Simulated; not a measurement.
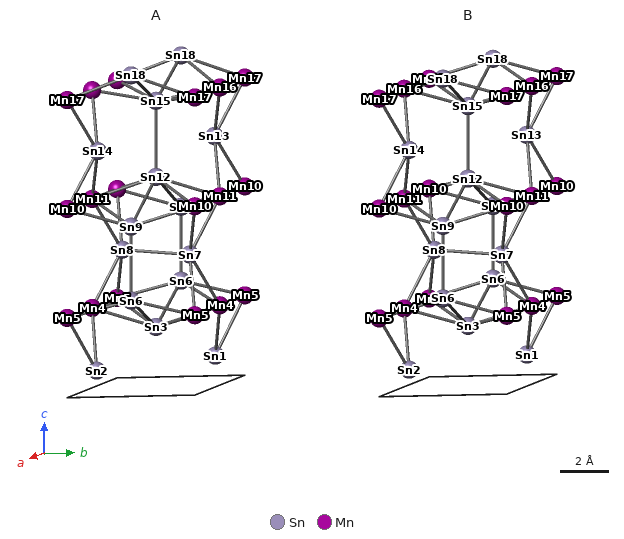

Two geometries of a slab of composition MnSn$_{2}$ (cut from the I4/mcm phase), drawn at one scale. One is the start of a relaxation, the other its converged end. Style: ball-and-stick. Shown: the cell of the calculation, outlined in the plane, without the vacuum (origin shifted), slightly off an axis.

The calculation used DFT PBE, scalar-relativistic, plane waves, PAW. Set-up: plane-wave cutoff 420 eV; k-point mesh 8 × 8 × 1; occupations gaussian; smearing width 0.1 eV; collinear spin; dipole correction; atoms relaxed in a fixed cell; force threshold 0.02 eV/Å; at most 60 steps.

**Which one is relaxed?**

Structure A is the relaxed one. Case: (1 1 0) slab, atoms relaxed. The slab is the (1 1 0) face of MnSn2. After 3 geometry steps the energy has fallen by 0.123 eV per cell of the calculation. The largest force component goes from 0.52 to 0.01 eV/Å. Sn15 moves most relative to the layer's centre: 0.23 Å along the normal (+c). Largest moves by element: Sn 0.23 Å, Mn 0.06 Å. The cell stays as it was. Among the contacts that change: Sn12–Sn15 3.100 → 3.256 Å, Sn15–Mn16 2.826 → 2.759 Å, Mn16–Sn18 2.826 → 2.890 Å, Sn6–Sn9 3.100 → 3.159 Å. Among the angles between lasting bonds that change: Mn16–Sn18–Mn16 147.2° → 139.4°, Mn16–Sn18–Mn17 112.4° → 108.7°, Mn4–Sn3–Mn4 147.2° → 144.4°. Cost: 10 min on 4 threads of Intel(R) Xeon(R) Platinum 8259CL CPU @ 2.50GHz (Skylake/Cascade Lake) (shared host), peak memory 4.7 GiB.
